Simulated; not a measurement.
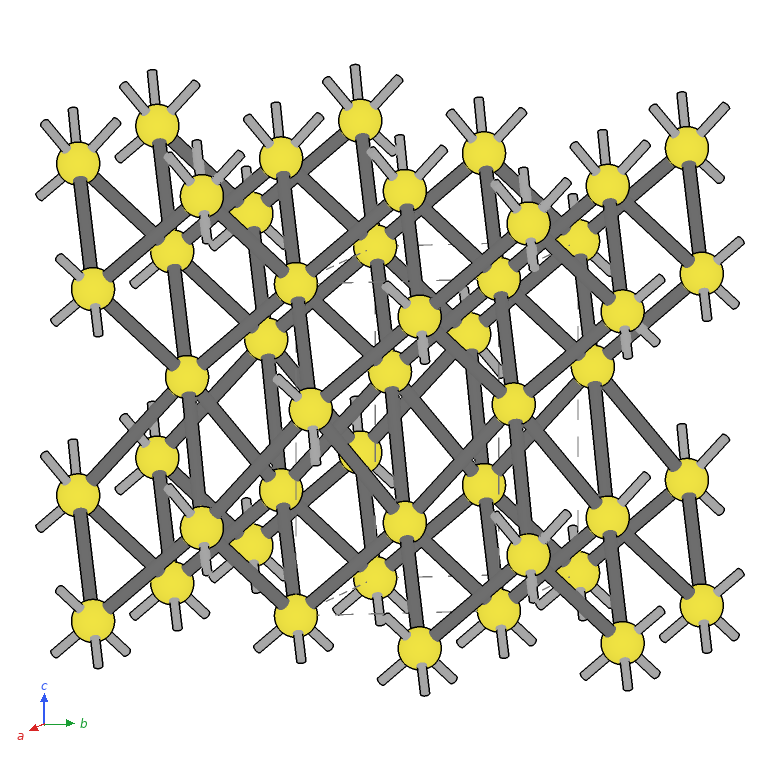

A cut-out of a periodic net derived from a crystal structure. Nodes are coloured by topological kind. Short stubs are edges that leave the cut-out.

Question: Describe the net.

Answer: A uninodal 6-connected, three-periodic net. It is the pcu net, known from NaCl, ReO3 and the B-X framework of perovskite.

Question: Give point symbol and coordination sequence.

Answer: 4^12.6^3, sequence 6, 18, 38, 66, 102, 146.

Origin of the net. System Ta2Si (space group P-3m1, No. 164); source of the atomic positions: the end point of a relaxation with the program, DFT PBE, scalar-relativistic, plane waves, PAW; the starting structure was generated, so it need not be a known form of this composition. Bonds are taken as Si–Ta below 2.9 Å and Ta–Ta below 3.1 Å; no other contact counts. The graph is simplified in the usual way: terminal and isolated atoms are pruned, two-connected atoms become edges. Ta and Si are 6-connected nodes.

Timing: the PBE cell relaxation behind this (3 atoms in its input) took 18 s of wall time on one thread (processor not recorded). Command: `dft run input.yaml --threads 1 --pin off --max-ram 1331MiB --backend cpu --events-out ev --progress --plain --runs-dir out`. The program was a development build.
